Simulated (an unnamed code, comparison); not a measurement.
System: HfTe₃ (monoclinic ZrSe3-type), space group P2_1/m (No. 11).

How it was computed, with the unnamed code: density functional and related methods for the ideal system with static nuclei, beside a published experiment.

measurement temperature 295 K; method LDA; wave cutoff 420 eV; k mesh 6x10x4.

The measurement: powder XRD, Rietveld refinement; powder.

Describe the result: the comparison of calculated and measured values of the lattice constant. The cases: a; b; c.

The mean deviation, computed less measured, is −0.10 Å and the mean absolute deviation 0.10 Å; every computed value is too low. The largest miss is that of c: 9.92 computed against 10.06 Å measured. The values, computed (measured): a 5.81 (5.88); b 3.80 (3.90); c 9.92 (10.06).

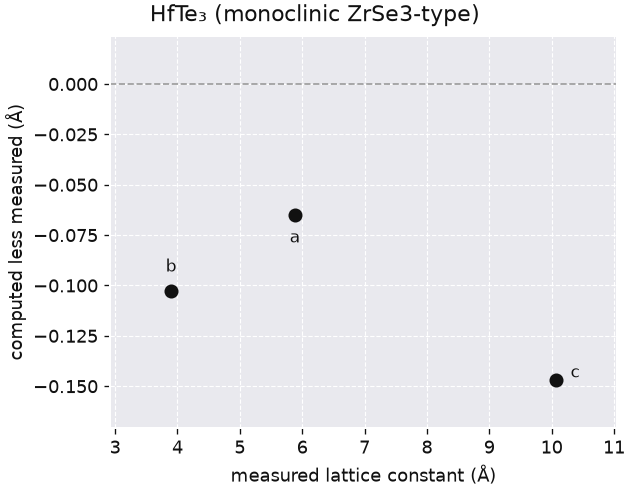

The deviations are plotted against the measured values.

Notes kept with the whole set of runs made for this paper; some concern runs or levels that aren't shown here:
- Cells, moduli and phonons were computed without spin-orbit coupling.
- Plain PBE (with or without D3, U or spin-orbit coupling) is not among the levels shown.
- r2SCAN is not among the levels shown.

Time and hardware: 6 of the runs behind this (unnamed code; inputs of 8 atoms) took 8.6 s to 6.2 min of wall time each (median 1.8 min), on 4 threads of Intel Xeon at 2.5 GHz (Skylake/Cascade Lake). The hosts were shared, so the times are rough. The unnamed code was a development build.
